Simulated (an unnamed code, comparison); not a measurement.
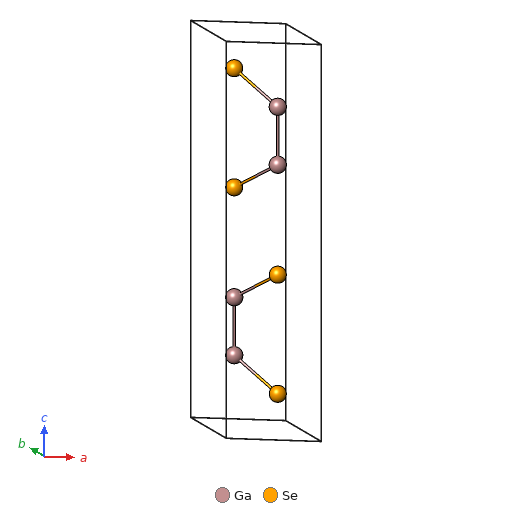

System: GaSe (hexagonal layered), space group P6_3/mmc (No. 194). The picture shows the cell.

The given structure:
```xyz
8
Lattice="3.7420 0.0000 0.0000 -1.8710 3.2407 0.0000 0.0000 0.0000 15.9190" Properties=species:S:1:pos:R:3 pbc="T T T"
Ga    0.0000    2.1604    2.8177
Ga    1.8710    1.0802   10.7772
Ga    0.0000    2.1604    5.1418
Ga    1.8710    1.0802   13.1013
Se    0.0000    2.1604    9.5514
Se    1.8710    1.0802    1.5919
Se    0.0000    2.1604   14.3271
Se    1.8710    1.0802    6.3676
```

Calculation (unnamed code): density functional and related methods for the ideal system with static nuclei, beside a published experiment.

- method: PBE+D3(BJ)
- wave cutoff: 420 eV
- k mesh: 9x9x2

The measurement: Raman spectroscopy, 488 nm; bulk crystal.

Where a cell is printed it is the start; the values come from the cell relaxed at the level named.

What does the calculation give for the comparison of calculated and measured values of the phonon frequency? The cases: A1g no.1; E2g no.2; A1g no.2.

The mean deviation, computed less measured, is −5.6 cm⁻¹ and the mean absolute deviation 5.6 cm⁻¹; every computed value is too low. The largest miss is that of E2g no.2: 206.6 computed against 214.0 cm⁻¹ measured. The values, computed (measured): A1g no.1 131.7 (136.0); E2g no.2 206.6 (214.0); A1g no.2 302.7 (308.0).

| value | computed phonon frequency (cm⁻¹) | measured |
| --- | --- | --- |
| A1g no.1 | 131.7 | 136.0 |
| E2g no.2 | 206.6 | 214.0 |
| A1g no.2 | 302.7 | 308.0 |

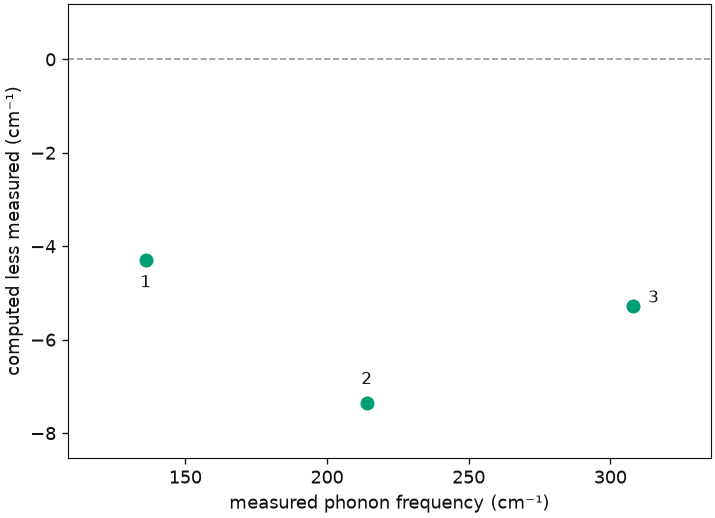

The deviations are plotted against the measured values. Points: 1 = A1g no.1; 2 = E2g no.2; 3 = A1g no.2.

Caveats: about the measurement of A1g no.1: End-member sample probably a thin flake on GaAs, since substrate peaks appear in the spectrum; polytype not stated; same symmetry and rank, the lower of the two A1g modes; harmonic against room-temperature fundamental; about the measurement of E2g no.2: End-member sample probably a thin flake on GaAs, since substrate peaks appear in the spectrum; polytype not stated; same symmetry; the only other E2g mode is the rigid-layer shear mode below 20 cm⁻¹; about the measurement of A1g no.2: End-member sample probably a thin flake on GaAs, since substrate peaks appear in the spectrum; polytype not stated; same symmetry and rank, the upper of the two A1g modes; harmonic against room-temperature fundamental.

Notes kept with the whole set of runs made for this paper; some concern runs or levels that aren't shown here:
- The PBEsol cell is sensitive to the k mesh: c moves from 16.164 to 16.383 Å between the 6×6×2 mesh of the earlier, looser relaxation and the final 12×12×2 mesh; a still denser mesh was not tried.
- Warning in the output of PBE+D3(BJ) gamma on 9×9×2, PBEsol gamma on 12×12×2: WARN: field response: ε∞ stands inside a basis, on 14×14×4 points; the force constants stand on the 9×9×2 k-mesh, whose period is 8.86 times the interband length at k = (0.0000, 0.0000, 0.0000), direct gap 0.865 eV, under 14: take them and everything formed from them as unconverged, and compare with a denser kpoints.mp_grid
- Warning in the output of PBE+D3(BJ), cutoff lowered to 240 eV static on 9×9×2: Warning: basis.ecutwfc = 240 eV is below the records' recommended 420 eV, and the density's cutoff is lower with it unless basis.ecutrho_ratio is high enough to keep the records' density cutoff: compare with a run at a higher cutoff
- Warning in the output of PBE+D3(BJ), coarse k mesh gamma on 6×6×1: WARN: field response: the 6×6×1 k-mesh looks too coarse for the field response at k = (0.0000, 0.0000, 0.0000), direct gap 0.896 eV: take ε∞, Z* and everything formed from them as unconverged in the mesh. The response there varies over an interband length of 2.04 Å as this mesh's differences read it, which a coarse mesh reads sh
- Levels with a program named in square brackets are cheap methods (force fields, semi-empirical and tight-binding models, small bases), run as shipped; force fields were fitted by their makers to measured properties of such substances, so their agreement is no prediction.
- The G0W0 on PBE run 'gw' ended as timeout.
- The dielectric-dependent PBE0 run 'scf' ended as timeout.
- The r2SCAN run 'dielectric' ended as timeout.
- Functionals with unscreened exact exchange ran on a coarse mesh, on which their gaps converge slowly.
- Levels not marked +SOC leave out spin-orbit coupling, which matters for the bands of elements this heavy.
- The levels marked 'coarse k mesh' or 'cutoff lowered' are unconverged on purpose, to show what the saving costs.
- The runs used are flagged as follows: the k mesh is coarse for the response to a field (PBE+D3(BJ) gamma on 9×9×2, PBEsol gamma on 12×12×2, PBE+D3(BJ), coarse k mesh gamma on 6×6×1); the cutoff lies below the one recommended for the datasets (PBE+D3(BJ), cutoff lowered to 240 eV static on 9×9×2).
- In the response runs with D3(BJ) the weights of each atom's dispersion references are held at those of the relaxed crystal, so the change of the C6 coefficients with coordination enters the force constants only in part.
- Finished on this crystal but giving none of the quantities compared: PBE+D3(BJ)+SOC.

Time and hardware: 18 of the runs behind this (unnamed code) took 7.5 s to 15 min of wall time each (median 55 s), on 1 to 8 threads of various AMD EPYC, Arm Neoverse and Intel Xeon processors. Of these: PBE band structure (8 atoms), 7.5 s on 8 threads; r2SCAN single point (8 atoms), 8.9 s on 8 threads; LDA cell relaxation (8 atoms), 47 s on 4 threads; r2SCAN+rVV10 relaxation (8 atoms), 55 s on 8 threads; PBE0 single point (8 atoms), 3.7 min on 8 threads; PBEsol phonon run, 15 min on 2 threads. Launch command of the longest: `dft run input.yaml --threads 2 --pin off --max-ram 7168MiB --backend cpu --events-out ev --progress --plain --runs-dir out`. The times give a sense of scale, and aren't a controlled comparison. The hosts were shared, so the times are rough. The unnamed code was a development build.
